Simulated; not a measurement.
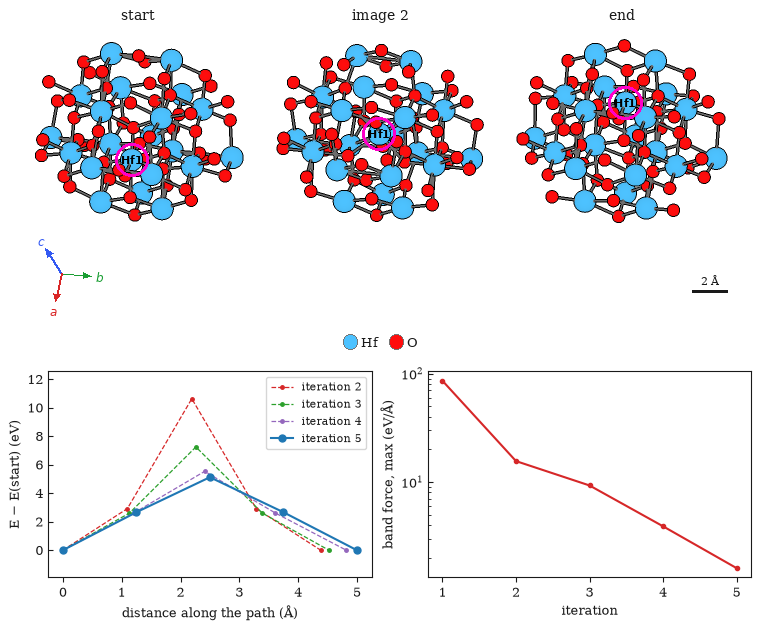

A nudged-elastic-band calculation for a defect cell of composition Hf7O16 (cell charge −4) with a Hf vacancy (23 atoms in the cell). Images are numbered from 0 (start) to 4 (end). The plot follows the band through its iterations. Style: ball-and-stick. Shown: the atoms within 6.0 Å of the middle of the path, from a free direction. The moving atom is ringed, with any periodic copies. Bonds to atoms that aren't drawn are left out.

Method: DFT PBE, scalar-relativistic, plane waves, PAW. Set-up: plane-wave cutoff 420 eV; k-point mesh 4 × 4 × 4; Gaussian smearing 0.05 eV; 3 movable images; climbing image; force threshold 0.05 eV/Å; iteration limit 60.

Judge this run.

The result isn't final. The run hit its time limit after 5 iterations, unconverged. The largest component of the band force went from 86 to 1.6 eV/Å. The barrier read from it is provisional: over the last two iterations the highest image moved from 7.25 eV to 5.12 eV. The first iteration put the highest image at 29.55 eV. The barrier is about 5.12 eV in both directions, with image 2 at the top; the ends have the same energy.

Limits of the set-up: the periodic images lie only 7.2 Å apart, so the values are limited by the cell's size; the cell is charged, on a uniform background, and energies carry no finite-size correction.

Cost: the PBE path search behind this (23 atoms in its input) was stopped at its time limit after 25 min of wall time on 4 threads of Arm Neoverse V2, with a peak memory of 4.7 GiB. Launch command: `dft run input.yaml --threads 4 --pin off --max-ram 9216MiB --backend cpu --events-out ev --progress --plain --runs-dir out`. The host was shared, so the time is rough. The program was a development build.
